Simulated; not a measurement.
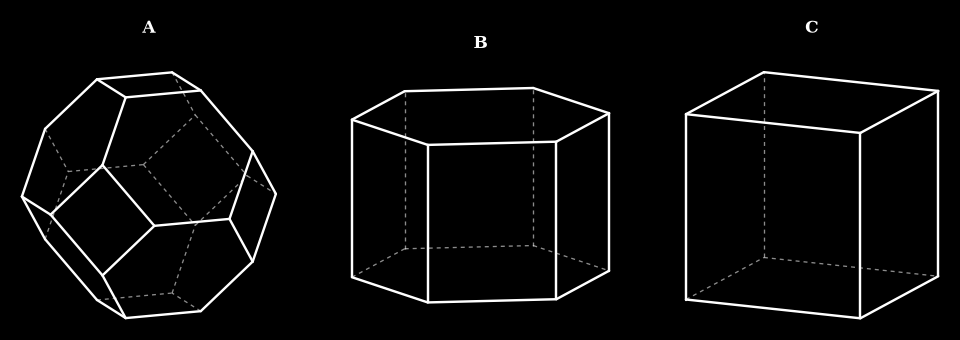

First Brillouin zones computed for the structures below (computed or model cells, partly hypothetical), each scaled to its frame and seen from the same direction (third Cartesian axis up).

**Match each zone to its crystal.**
1. SrGaSiH, P3m1, No. 156, a = 4.19 Å, b = 4.19 Å, c = 5.00 Å, α = 90.00°, β = 90.00°, γ = 120.00°
2. GaCo, No. 221, Pm-3m, a = 2.84 Å, b = 2.84 Å, c = 2.84 Å, α = 90.00°, β = 90.00°, γ = 90.00°
3. LuAs, No. 225, Fm-3m, a = 5.70 Å, b = 5.70 Å, c = 5.70 Å, α = 90.00°, β = 90.00°, γ = 90.00°

A is 3 (face-centred cubic, a truncated octahedron); B is 1 (primitive hexagonal, a hexagonal prism); C is 2 (simple cubic, a parallelepiped).

Cost: 3 timed runs behind this (inputs of 2 to 4 atoms) took 19 to 74 s of wall time each, on one thread (processor not recorded). The program was a development build.
